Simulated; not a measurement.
## Run report: SnS₂, geometry relaxation (part 2 of 2)

Continued. System: SnS₂ (P-3m1, 3 atoms in the cell). Method: DFT PBE+D3(BJ), scalar-relativistic, plane waves, PAW, no spin polarisation; cutoff 420 eV, 9×9×6 k-mesh, Gaussian smearing of 0.02 eV. The structure derives from an entry of the Crystallography Open Database.

Geometry of the input (Å; fractional positions):
```
3.6390  0.0000  0.0000
-1.8195  3.1515  0.0000
0.0000  0.0000  5.8680
Sn 0.0000  0.0000  0.0000
S  0.3333  0.6667  0.2500
S  0.6667  0.3333  0.7500
```

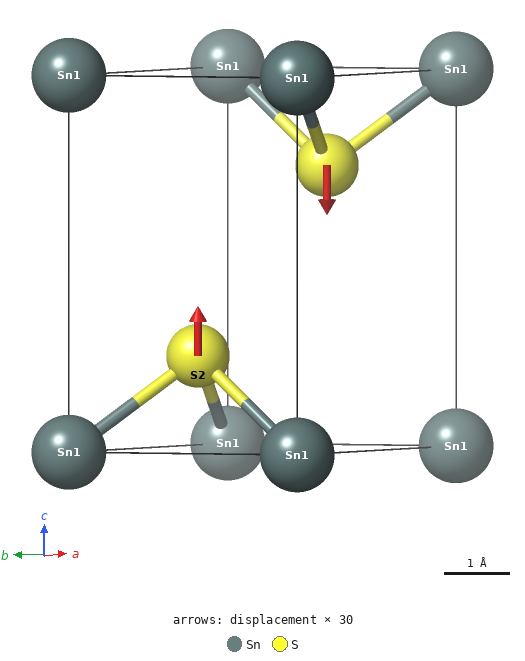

Fig. 1: The starting structure with the displacements (without the part carried along by the change of the cell) as red arrows, magnified 30 times (ball-and-stick view of the cell of the calculation, seen at an oblique angle). Over 3 geometry steps the energy falls by 3.4 meV per atom. Largest force component: 0.26 eV/Å at the start, 0.0022 eV/Å at the end. Pressure: 1.81 GPa at the start and 0.02 GPa at the end. The largest moves relative to the cell, 0.026 Å, are those of S2 and S3. Sn stays in place. The volume changes by +0.6 %, with a = b 3.639 → 3.669 Å (+0.8 %), c 5.868 → 5.810 Å (−1.0 %). Distances before and after: Sn1–S2 2.562 → 2.583 Å. The space group stays P-3m1 (No. 164). A last SCF at the same geometry on a re-selected plane-wave basis shifts the energy by next to nothing (0.0 meV per atom). (Atoms are counted from 1 in the order of the input.)

```
basis re-selected at this cell: Δ(F+E_penalty+E_count) = -1.213e-4 eV, ΔP = -0.002 GPa vs the last step (what re-selecting the basis moved, of the pressure what is left beyond the Pulay correction that the steps carried, after the strain that the cell walked since its last selection, with what the two solves' SCF thresholds leave and, on support functions, any second-order correction that the steps lacked; it is no measure of the basis error at this ecutwfc). This SCF's stress stands 3.32e-2 GPa from its target on what of the cell is left free (relax.cell.stress_tol is 5.00e-2 GPa) and its largest allowed force component is 2.20e-3 eV/Å (relax.f_tol is 5.00e-3 eV/Å): within both
SCF converged after 6 iterations
Free energy (F): -7830.399730 eV
Harris-Foulkes:  -7830.399730 eV  (|F-HF|=7.28e-12)
Internal energy: -7830.399730 eV  (E = F + TS)
E sigma→0 (E₀):  -7830.399730 eV
Fermi energy:    7.291498 eV
--- Per-component energies (eV) ---
  E_band       = -117.128959
  E_kinetic    = 400.592550
  E_local      = -1543.359243  (includes V_loc(G=0)·N_el)
  E_nonlocal   = 27.025307
  E_hartree    = 821.161041
  E_xc         = -574.780967
  E_vxc        = -268.851341  (∫ρ·V_xc dr)
  E_paw        = -5343.184413  (= ΣΔE_a)
  E_vpaw       = -374.858259  (= ΣTr[D̂ρ^β])
  E_aug_tail   = 0.000003  (compensation charges beyond the density's cutoff)
  E_ewald      = -1616.869526
  E_disp       = -0.984481  (pairwise vdW)
  E_smearing   = -0.000000  (= −TS)
  E_closure    = -0.000000  (closes the sum)
  Σ components = -7830.399730   (vs F -7830.399730, Δ=0.00e0)
--- Forces (eV/Å), atoms counted from 1 ---
  atom   1  Sn     0.00000000     0.00000000     0.00000000
  atom   2  S      0.00000000    -0.00000000     0.00219892
  atom   3  S      0.00000000     0.00000000    -0.00219892
  max |Σ_I F_I| component: 9.25e-18 eV/Å
--- Stress (GPa, compression-positive) ---
        0.033243       0.000000       0.000000
        0.000000       0.033243      -0.000000
        0.000000      -0.000000       0.003242
  P = ⅓ Tr σ = 0.0232 GPa (0.232 kbar)
--- Band table (eV; the first three rows and the last of 62) ---
  k-point 0: bands = ["-14.3678", "-14.3678", "-14.3277", "-14.3021", "-14.3021", "-7.1540", "-5.1022", "0.8987", "5.9354", "5.9354", "6.1742", "6.1742", "6.6727", "8.3809", "10.1813", "11.9706", "11.9706"]
  k-point 1: bands = ["-14.3678", "-14.3678", "-14.3277", "-14.3021", "-14.3021", "-7.1094", "-5.2062", "1.1336", "5.8983", "5.8983", "6.0887", "6.2260", "6.2260", "8.8153", "10.2043", "11.8913", "11.8913"]
  k-point 2: bands = ["-14.3678", "-14.3678", "-14.3276", "-14.3021", "-14.3021", "-7.0068", "-5.4201", "1.6899", "5.1363", "5.8477", "5.8477", "6.3067", "6.3067", "9.3848", "10.2443", "11.7415", "11.7415"]
  k-point 61: bands = ["-14.3885", "-14.3885", "-14.3024", "-14.3024", "-14.2788", "-4.7171", "-4.7171", "-0.4556", "2.5224", "2.5224", "3.0174", "6.2961", "6.2961", "9.5896", "11.8717", "11.8717", "13.5426"]
--- Relaxed structure (4 steps of the walk, 4 accepted, 1 SCFs on fresh bases) ---
  F+E_penalty+E_count = -7830.39972979 eV   max|allowed force component| = 2.199e-3 eV/Å   (the final SCF, on the basis selected at the relaxed cell)
  cell:  # Å, volume = 67.7152 Å³
    - [3.6686266277018054, 1.0567951873476835e-32, -4.862987610885354e-19]
    - [-1.8343133138509027, 3.1771238565897995, 2.4314938054427285e-19]
    - [-7.841717862200218e-19, 4.44551715783952e-33, 5.809631359655117]
  atoms:
    - { symbol: Sn, position: [-5.101658806546779e-35, -5.792925691369299e-35, -5.795634610449096e-70] }
    - { symbol: S, position: [0.33333333333333337, 0.6666666666666667, 0.2544694042551587] }
    - { symbol: S, position: [0.6666666666666666, 0.33333333333333337, 0.7455305957448412] }
```

## Trajectory as extended XYZ (Å, eV, eV/Å), 5 frames, from step=1 to step=5
```
3
Lattice="3.6390 0.0000 0.0000 -1.8195 3.1515 0.0000 0.0000 0.0000 5.8680" Properties=species:S:1:pos:R:3:forces:R:3 step=1 energy=-7830.38949 pressure_GPa=1.81
Sn    0.0000    0.0000    0.0000    0.0000   0.0000   0.0000
S     0.0000    2.1010    1.4670    0.0000   0.0000   0.2607
S     1.8195    1.0505    4.4010    0.0000   0.0000  -0.2607
3
Lattice="3.6670 0.0000 0.0000 -1.8335 3.1757 0.0000 0.0000 0.0000 5.8298" Properties=species:S:1:pos:R:3:forces:R:3 step=2 energy=-7830.39544 pressure_GPa=-0.80
Sn    0.0000    0.0000    0.0000    0.0000   0.0000   0.0000
S     0.0000    2.1171    1.4988    0.0000   0.0000  -0.2100
S     1.8335    1.0586    4.3310    0.0000   0.0000   0.2100
3
Lattice="3.6781 0.0000 0.0000 -1.8391 3.1853 0.0000 0.0000 0.0000 5.8288" Properties=species:S:1:pos:R:3:forces:R:3 step=3 energy=-7830.39887 pressure_GPa=-0.26
Sn    0.0000    0.0000    0.0000    0.0000   0.0000   0.0000
S     0.0000    2.1236    1.4745    0.0000   0.0000   0.0181
S     1.8391    1.0618    4.3543    0.0000   0.0000  -0.0181
3
Lattice="3.6686 0.0000 0.0000 -1.8343 3.1771 0.0000 0.0000 0.0000 5.8096" Properties=species:S:1:pos:R:3:forces:R:3 step=4 energy=-7830.39961 pressure_GPa=0.03
Sn    0.0000    0.0000    0.0000    0.0000   0.0000   0.0000
S     0.0000    2.1181    1.4784    0.0000   0.0000   0.0022
S     1.8343    1.0590    4.3313    0.0000   0.0000  -0.0022
3
Lattice="3.6686 0.0000 0.0000 -1.8343 3.1771 0.0000 0.0000 0.0000 5.8096" Properties=species:S:1:pos:R:3:forces:R:3 step=5 energy=-7830.39973 pressure_GPa=0.02
Sn    0.0000    0.0000    0.0000    0.0000   0.0000   0.0000
S     0.0000    2.1181    1.4784    0.0000   0.0000   0.0022
S     1.8343    1.0590    4.3313    0.0000   0.0000  -0.0022
```

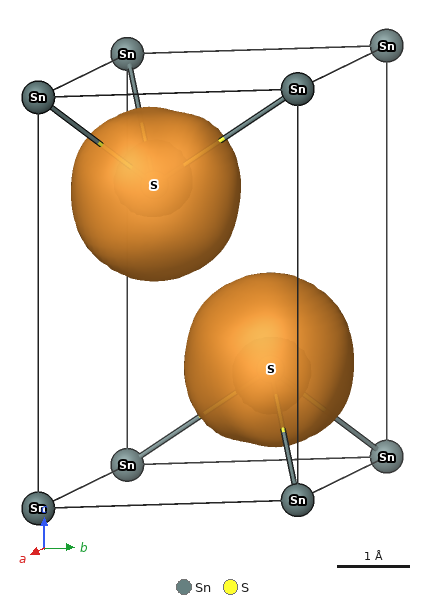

Fig. 2: Isosurface of the ELF at 0.7 (orange), seen slightly off an axis. Core shells and regions of very low density are left out. Sticks mark near contacts. The outline is the cell set on symmetry axes. Profiles from the grid: Sn–S (2.58 Å): the ELF is about 0.55 at the midpoint. The plotted fields are those of the smooth pseudo-waves, so they aren't physical inside the PAW spheres.

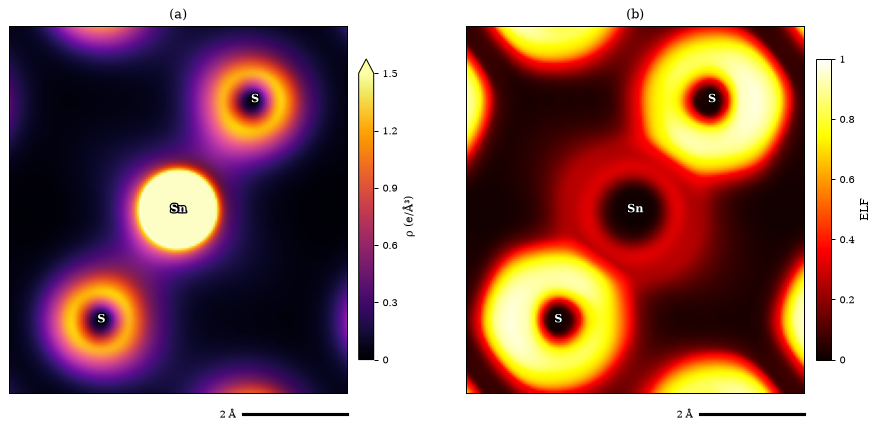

Fig. 3: (a) valence pseudo-density; (b) electron localisation function on the (110) plane of the conventional cell. Sn–S (2.58 Å): ρ at the midpoint is about 0.44 e/Å³; the ELF is about 0.55 at the midpoint. Away from the nuclei the density in this plane falls to 0.009 e/Å³ at its lowest.

## Summary

```csv
quantity,value
outcome,converged
space group (tolerance 0.01 Å),P-3m1 (164)
electrons treated,26
free energy,−7830.3997 eV
Fermi energy,7.291 eV
gap on the k-point mesh,1.24 eV
pressure,0.02 GPa
final volume,67.72 Å³
largest force (length of the vector) at the end,0.002 eV/Å
final cell,"a = 3.669 Å, b = 3.669 Å, c = 5.810 Å, α = 90.00°, β = 90.00°, γ = 120.00°"
wall time,6.5 s (CPU time 24 s)
peak memory,0.41 GiB
```
